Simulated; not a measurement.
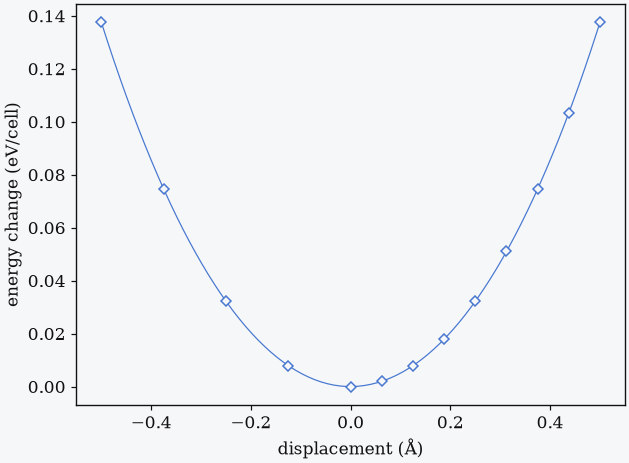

The figure shows the energy change against displacement for CsCl, space group Fm-3m (No. 225).

Starting cell:
```
CELL_PARAMETERS angstrom
0.00000 3.51000 3.51000
3.51000 0.00000 3.51000
3.51000 3.51000 0.00000
ATOMIC_POSITIONS crystal
Cs 0.00000 0.00000 0.00000
Cl 0.50000 0.50000 0.50000
```

Computed with an electronic-structure code: all atoms of one element of a crystal moved along a line, all else fixed, by plane-wave density functional theory with PAW datasets, free energies less that of the undisturbed cell; scalar-relativistic. Level: r2SCAN, no spin polarisation.

wave cutoff 500 eV; k mesh 6×6×6; occupations Gaussian; smearing width 0.05 eV; k shift (0, 0, 0) (mesh steps); start as given; moved element Cl; direction (0, −0.7071, −0.7071) (Cartesian unit vector).

The points at displacement −0.375, −0.125, 0.25 and 0.5 follow from computed ones by symmetry.

Q: Is the given structure stable along this path?

A: Yes: the energy rises on both sides of the starting structure, which is therefore a minimum along this path.

Q: What does the calculation give for the harmonic force constant k (E = k x²/2 near the start)?

A: 1.01 eV/Å².

Caveats: reference crystal is not relaxed.

The computed values:

```tsv
displacement (Å)	energy change (eV/cell)
-0.5000	0.1375
-0.3750	0.0746
-0.2500	0.0322
-0.1250	0.0079
0.0000	0.0000
0.0625	0.0020
0.1250	0.0079
0.1875	0.0179
0.2500	0.0322
0.3125	0.0510
0.3750	0.0746
0.4375	0.1033
0.5000	0.1375
```

Timing: 7 of the runs behind this (r2SCAN single point; inputs of 2 atoms) took 4.6 to 13 s of wall time each (median 11 s), on one thread of Arm Neoverse V1 or Intel Xeon Platinum 8259CL (Skylake/Cascade Lake). Launch command: `dft run input.yaml --threads 1 --pin off --max-ram 2560MiB --backend cpu --events-out ev --progress --plain --runs-dir out`. The hosts were shared, so the times are rough. The program was a development build.
